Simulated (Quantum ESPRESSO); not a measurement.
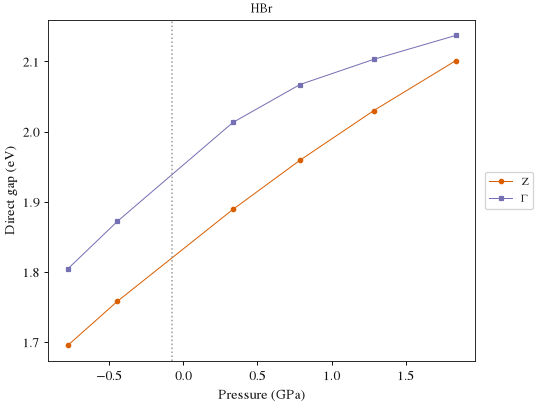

Direct gap at each named k point. In reduced coordinates of the cell that was run, Z is (0, 0, 0.5). One run is left out (dotted line).

System: HBr, space group P1 (No. 1), close to Fmm2, 2 atoms in the cell. The cell is scaled at fixed shape and fractional positions. At 28.81 Å³/atom, a = 3.35 Å, b = 4.37 Å, c = 4.57 Å, α = 81.92°, β = 68.49°, γ = 67.45°. Level of theory: PBE, SSSP 1.3 efficiency PBE, no spin polarisation, no spin-orbit coupling, 9×7×6 k mesh, 816 eV cutoff; code Quantum ESPRESSO 7.5.

```
pressure  Z (eV)  Γ (eV)  volume (Å³/atom)
−0.8 GPa    1.70    1.80             30.54
−0.4 GPa    1.76    1.87             29.97
 0.3 GPa    1.89    2.01             28.81
 0.8 GPa    1.96    2.07             28.24
 1.3 GPa    2.03    2.10             27.66
 1.8 GPa    2.10    2.14             27.08
```

Question: Estimate the values at −0.1 GPa.

Answer: Fits through the other points give 1.82 eV at Z and 1.94 eV at Γ (parabolas). The run itself gives 1.82 and 1.94 eV, within 0.01 eV of the estimates.

The smallest gap over all k points computed is 1.38, 1.43, 1.48, 1.53, 1.59, 1.65 and 1.71 eV in turn; it lies up to 0.39 eV under the lowest value plotted. Spin-orbit coupling is left out, which matters for Br. LDA, GGA and most meta-GGA functionals understate gaps. The cell comes from a database of computed structures, and whether it is the stable form of this composition wasn't checked. A mesh with an odd division misses points of the zone boundary, where a smaller gap can lie.

Time and hardware: 7 timed runs behind this (PBE single point; inputs of 2 atoms) needed 2.4 to 2.9 min of wall time each (median 2.5 min), on one thread of Intel Xeon Platinum 8488C (Sapphire Rapids). Launch command: `OMP_NUM_THREADS=1 pw.x -in pw.in > pw.out`. The hosts were shared, so the times are rough.
